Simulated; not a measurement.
Structure data:

```cif
data_structure
_symmetry_space_group_name_H-M 'P 1'
_symmetry_Int_Tables_number 1
_cell_length_a 4.0351
_cell_length_b 4.0351
_cell_length_c 7.0573
_cell_angle_alpha 90.000
_cell_angle_beta 90.000
_cell_angle_gamma 120.000
_cell_volume 99.51
loop_
_atom_site_label
_atom_site_type_symbol
_atom_site_fract_x
_atom_site_fract_y
_atom_site_fract_z
_atom_site_occupancy
Ge1 Ge 0.66667 0.33333 0.07199 1
Ge2 Ge 0.33333 0.66667 0.57199 1
Ge3 Ge 0.66667 0.33333 0.42801 1
Ge4 Ge 0.33333 0.66667 0.92801 1
```

Q: What would you see if this were drawn?

A: The element is germanium. Space group: P6_3/mmc (No. 194). Lattice: primitive hexagonal. The cell holds four atoms. Ge sits among four Ge in a distorted tetrahedral arrangement at 2.51 to 2.54 Å. The bonds build a three-dimensional framework.

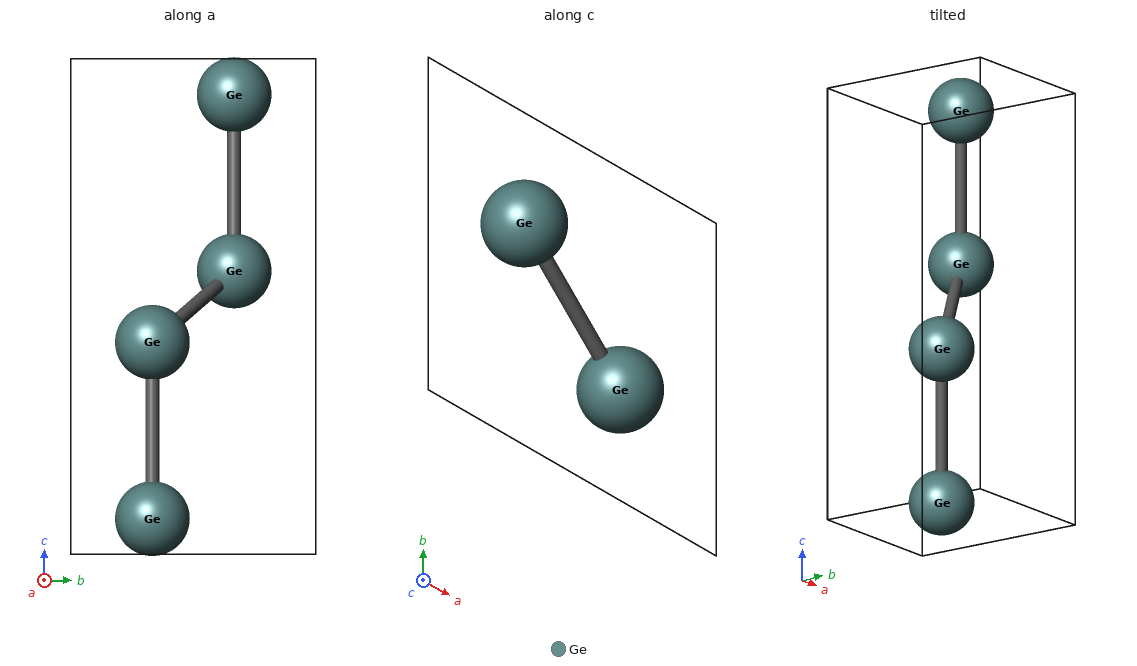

This ball-and-stick model is shown along the a axis, along the c axis and slightly off an axis. The box is the conventional unit cell; atoms on or close to its faces, edges and corners are drawn wherever they repeat.

Origin of the cell: a structure listed in the Materials Project. The cell was then strained or its atoms displaced on purpose. It was the input of a calculation with the program.

At this level of theory the cell isn't at rest (stretched, at -5 GPa and force components up to 0.8 eV/Å), so its distances can differ from those at equilibrium, the more so the softer the solid.

Cost: the PBEsol single point behind this (4 atoms in its input) needed 4.2 s of wall time on one thread (processor not recorded). Command: `dft run input.yaml --threads 1 --pin off --max-ram 1331MiB --backend cpu --events-out ev --progress --plain --runs-dir out`. The program was a development build.
